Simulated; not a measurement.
```
Si Ni
1.0
     2.69570   -2.69570    0.00000
     2.69570    2.69570    0.00000
     0.00000    0.00000    5.17575
Si Ni
4 2
Direct
  0.00000 0.50000 0.25000
  0.50000 0.00000 0.75000
  0.50000 0.00000 0.25000
  0.00000 0.50000 0.75000
  0.00000 0.00000 0.00000
  0.50000 0.50000 0.50000
```

Space group I4/mmm; changed on purpose from its base cell (strain +0.000 along x and y, -0.040 along z, atoms carried along); computed pressure about 7 GPa in this cell; computed without spin polarisation.

Level of theory: DFT PBEsol, scalar-relativistic, plane waves, PAW.

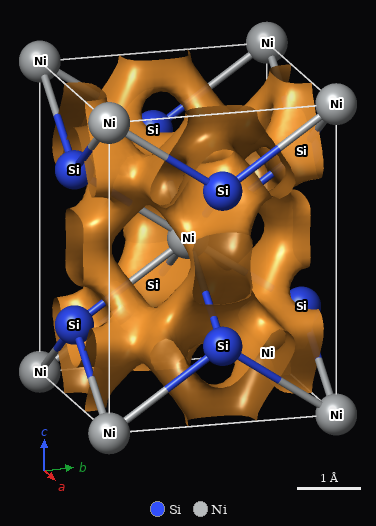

Si$_{2}$Ni. Isosurface of the electron localisation function at 0.55 (orange), seen slightly off an axis. Only the valence region is drawn (cores and ρ < 0.01 e/Å³ removed). Sticks mark near contacts.

Core electrons are frozen (PAW), and the valence fields are smoothed inside the atomic spheres.

**What do the ELF domains correspond to?**

The surface consists of one network that runs through the whole crystal, counted in one cell of 6 atoms. Regions shared between cells count once.

Values along some short contacts:
Si–Ni (2.30 Å): the ELF peaks at about 0.75 in the valence shell of Si, 0.9 Å from its nucleus, and is about 0.50 at the midpoint.

**Does the calculation make it a metal, or give it a gap?**

It is metallic or semimetallic at this level of theory: no gap opens.

Time and hardware: the PBEsol single point behind this (3 atoms in its input) took 13 s on 2 threads of Arm Neoverse N1, with a peak memory of 0.46 GiB. The command was `dft run input.yaml --threads 2 --pin off --max-ram 5120MiB --backend cpu --events-out ev --progress --plain --runs-dir out`. The host was shared with other jobs. The program was a development build.
